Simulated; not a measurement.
# Energy of AlN along a shift of atoms along one path

System: AlN (Pna2₁, 8 atoms in the cell).
Method: DFT PBE, scalar-relativistic, plane waves, PAW, PAW set soft_1, no spin polarisation.

The 5 runs differ only in the geometry, by a shift of atoms along one path in a fixed cell. The shift s is measured from run 3: Al1 moves along the Cartesian direction (1.00, 0.00, 0.00), and Al2, Al3, Al4, N5, N6, N7 and N8 with it in fixed proportion. The structure derives from a Materials Project entry.

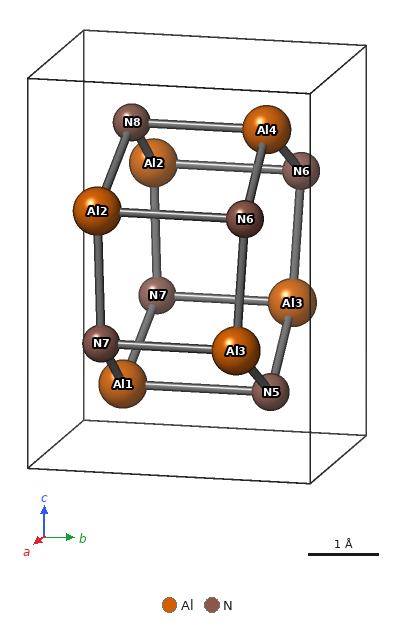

Figure 1. The structure of run 3 (ball-and-stick view of the cell of the calculation, seen slightly off an axis; atoms are numbered from 1 in the order of the input).

**Input of run 3**
```yaml
crystal:
  lattice:
    - [-3.3134793387, 0.0, 0.0]
    - [0.0, 0.0, -4.18759024]
    - [0.0, -5.7391145645, 0.0]
  atoms:
    - { symbol: Al, position: [0.5222123009, 0.2423139018, 0.1666666667] }
    - { symbol: Al, position: [-0.0222123009, 0.2423139018, 0.6666666667] }
    - { symbol: Al, position: [0.0222123009, 0.7423139018, 0.3333333333] }
    - { symbol: Al, position: [0.4777876991, 0.7423139018, 0.8333333333] }
    - { symbol: "N", position: [0.5214016404, 0.7648056511, 0.1666666667] }
    - { symbol: "N", position: [-0.0214016404, 0.7648056511, 0.6666666667] }
    - { symbol: "N", position: [0.0214016404, 0.2648056511, 0.3333333333] }
    - { symbol: "N", position: [0.4785983596, 0.2648056511, 0.8333333333] }
basis:
  ecutwfc: 520.0
kpoints:
  mp_grid: { grid: [8, 6, 4] }
hamiltonian:
  xc: pbe
  pseudopotentials: { kind: paw, paw: { folder: soft_1 } }
scf:
  occupations: { method: gaussian, width: 0.05 }
output:
  forces: true
  stress: true
  eigenvalues: true
```

Command:
```bash
dft run input.yaml --threads 2 --pin off --max-ram 4096MiB --backend cpu --events-out ev --progress --plain --runs-dir out
```

Run 2 differs from it as follows:
```diff
-    - { symbol: Al, position: [0.5222123009, 0.2423139018, 0.1666666667] }
-    - { symbol: Al, position: [-0.0222123009, 0.2423139018, 0.6666666667] }
-    - { symbol: Al, position: [0.0222123009, 0.7423139018, 0.3333333333] }
-    - { symbol: Al, position: [0.4777876991, 0.7423139018, 0.8333333333] }
-    - { symbol: "N", position: [0.5214016404, 0.7648056511, 0.1666666667] }
-    - { symbol: "N", position: [-0.0214016404, 0.7648056511, 0.6666666667] }
-    - { symbol: "N", position: [0.0214016404, 0.2648056511, 0.3333333333] }
-    - { symbol: "N", position: [0.4785983596, 0.2648056511, 0.8333333333] }
+    - { symbol: Al, position: [0.5444246017, 0.2423139018, 0.1666666667] }
+    - { symbol: Al, position: [-0.0444246017, 0.2423139018, 0.6666666667] }
+    - { symbol: Al, position: [0.0444246017, 0.7423139018, 0.3333333333] }
+    - { symbol: Al, position: [0.4555753983, 0.7423139018, 0.8333333333] }
+    - { symbol: "N", position: [0.5428032807, 0.7648056511, 0.1666666667] }
+    - { symbol: "N", position: [-0.0428032807, 0.7648056511, 0.6666666667] }
+    - { symbol: "N", position: [0.0428032807, 0.2648056511, 0.3333333333] }
+    - { symbol: "N", position: [0.4571967193, 0.2648056511, 0.8333333333] }
```

**Results, with one run withheld**

| run | shift s of Al1 (Å) | free energy per atom, from the lowest run given (meV) | pressure (GPa) | gap on the mesh (eV) | force along the path (eV/Å) |
| --- | --- | --- | --- | --- | --- |
| 1 | −0.1104 | 39.07 | −0.92 | 3.18 | 3.463 |
| 2 | −0.0736 | ? | ? | ? | ? |
| 3 | 0.0000 | 6.13 | 0.46 | 3.27 | 1.338 |
| 4 | 0.0368 | 1.53 | 0.67 | 3.29 | 0.664 |
| 5 | 0.0736 | 0.00 | 0.74 | 3.29 | 0.000 |

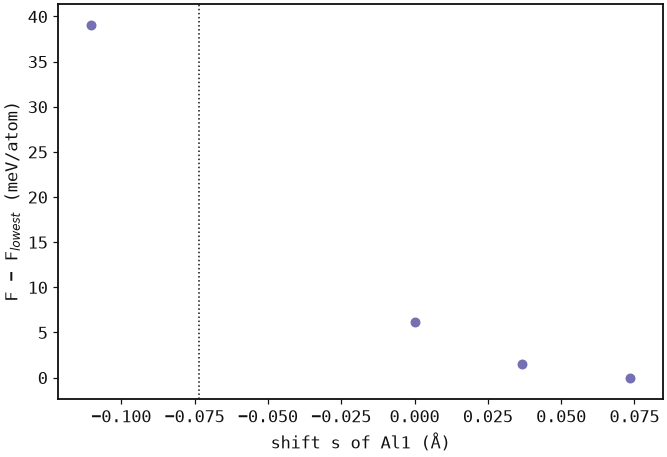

Figure 2. Free energy per atom of the runs given; the dotted line marks run 2.

Fit the runs given and predict run 2.

A quadratic polynomial in the coordinate, fitted to the 4 runs given, misses them by at most 0.03 meV per atom. With x = s − 0.0000, it reads F = 6.1499 − 169.31 x + 1167.3 x² (meV per atom). At run 2 it gives 24.93 meV per atom, and the run itself gives 24.82. The slope of the fit gives a force −dF/ds of 2.729 eV/Å along the path (summed over the atoms that move), and the printed forces give 2.737 eV/Å. The fit has its minimum at s = 0.0725 Å. The gap on the mesh goes, without turning, from 3.18 eV in run 1 to 3.29 eV in run 5; run 2 has 3.22 eV. These are gaps of this functional on this mesh, which can miss the band edges; they aren't the measured gap.

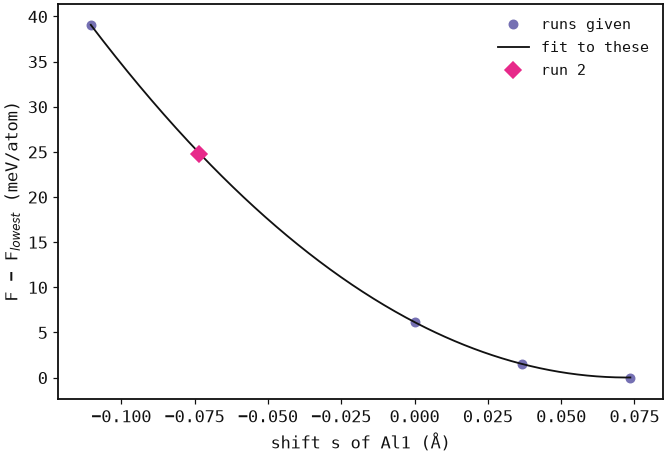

Figure 3. The fit and the withheld run.

**Output, shortened to warnings, some set-up lines, iterations and results (run 2)**
```
Basis set: ecut = 520 eV, 2115 PW (Γ), exchange–correlation on 50×64×90 points (8 copies of the dense FFT grid, shifted against one another)
Symmetry: 4 space group operations
k-points: 60 of 192 (time reversal used)
Initial density: superposition of atomic densities (chi_scale 0.1, normalization cell, long waves kept (reshape's long-wave potential 0.00 eV rms))
[...]
SCF iter   1: F=—  HF=-3701.349670 eV  |F-HF|=—  |Δ(HF+E_count)|=         —  Δρ=1.35e-1  dr2=1.80e1  ethr=3.10e-3  ⟨swp⟩=7.2  Hψ=7554  notcnv=0
SCF iter   2: F=—  HF=-3696.098264 eV  |F-HF|=—  |Δ(HF+E_count)|=    5.25e0  Δρ=3.49e-2  dr2=7.42e-1  ethr=3.10e-3  ⟨swp⟩=3.0  Hψ=3381  notcnv=0  defer=220
SCF iter   3: F=—  HF=-3695.921780 eV  |F-HF|=—  |Δ(HF+E_count)|=   1.76e-1  Δρ=1.35e-2  dr2=8.63e-2  ethr=2.32e-3  ⟨swp⟩=1.2  Hψ=1602  notcnv=0  defer=218
SCF iter   4: F=—  HF=-3695.909451 eV  |F-HF|=—  |Δ(HF+E_count)|=   1.23e-2  Δρ=6.02e-4  dr2=1.40e-4  ethr=2.70e-4  ⟨swp⟩=2.6  Hψ=1892  notcnv=0  defer=218
SCF iter   5: F=—  HF=-3695.909517 eV  |F-HF|=—  |Δ(HF+E_count)|=   6.64e-5  Δρ=7.90e-5  dr2=2.04e-6  ethr=4.36e-7  ⟨swp⟩=2.0  Hψ=2165  notcnv=0  defer=158
SCF iter   6: F=—  HF=-3695.909103 eV  |F-HF|=—  |Δ(HF+E_count)|=   4.14e-4  Δρ=1.03e-5  dr2=4.82e-8  ethr=3.13e-10  ⟨swp⟩=12.4  Hψ=7905  notcnv=0
SCF iter   7: F=-3695.909103 eV  HF=-3695.909103 eV  |F-HF|=3.91e-10  |Δ(HF+E_count)|=   1.63e-9  Δρ=1.89e-6  dr2=1.46e-9  ethr=1.51e-10  ⟨swp⟩=2.0  Hψ=4513  notcnv=0
SCF 1 converged in 7 iterations: F = -3695.909103 eV  dr2 = 1.46e-9
SCF converged after 7 iterations
Free energy (F): -3695.909103 eV
Harris-Foulkes:  -3695.909103 eV  (|F-HF|=3.91e-10)
Internal energy: -3695.909103 eV  (E = F + TS)
E sigma→0 (E₀):  -3695.909103 eV
Fermi energy:    10.511813 eV
--- Per-component energies (eV) ---
  E_band       = 81.305557
  E_kinetic    = 629.141530
  E_local      = -810.539418  (includes V_loc(G=0)·N_el)
  E_nonlocal   = 175.603002
  E_hartree    = 306.021139
  E_xc         = -397.212310
  E_vxc        = -429.593646  (∫ρ·V_xc dr)
  E_paw        = -2390.342232  (= ΣΔE_a)
  E_vpaw       = -95.348498  (= ΣTr[D̂ρ^β])
  E_aug_tail   = -0.000091  (compensation charges beyond the density's cutoff)
  E_ewald      = -1208.580722
  E_smearing   = -0.000000  (= −TS)
  E_closure    = -0.000000  (closes the sum)
  Σ components = -3695.909103   (vs F -3695.909103, Δ=0.00e0)
--- Forces (eV/Å), atoms counted from 1 ---
  atom   1  Al     0.45133747     0.17353062    -0.17846048
  atom   2  Al    -0.45133747     0.17353062    -0.17846048
  atom   3  Al     0.45133747    -0.17353062    -0.17846048
  atom   4  Al    -0.45133747    -0.17353062    -0.17846048
  atom   5  N      0.24178911     0.21383976     0.17845894
  atom   6  N     -0.24178911     0.21383976     0.17845894
  atom   7  N      0.24178911    -0.21383976     0.17845894
  atom   8  N     -0.24178911    -0.21383976     0.17845894
  max |Σ_I F_I| component: 6.15e-6 eV/Å
--- Stress (GPa, compression-positive) ---
       -1.883991       0.000000      -0.000000
        0.000000      -1.011037       0.000000
       -0.000000       0.000000       1.836407
  P = ⅓ Tr σ = -0.3529 GPa (-3.529 kbar)
```

Run times: 5 timed runs behind this (PBE single point; inputs of 8 atoms) took 13 to 14 s of wall time each (median 14 s), on 2 threads of Arm Neoverse N1. The hosts were shared with other jobs. The program was a development build.
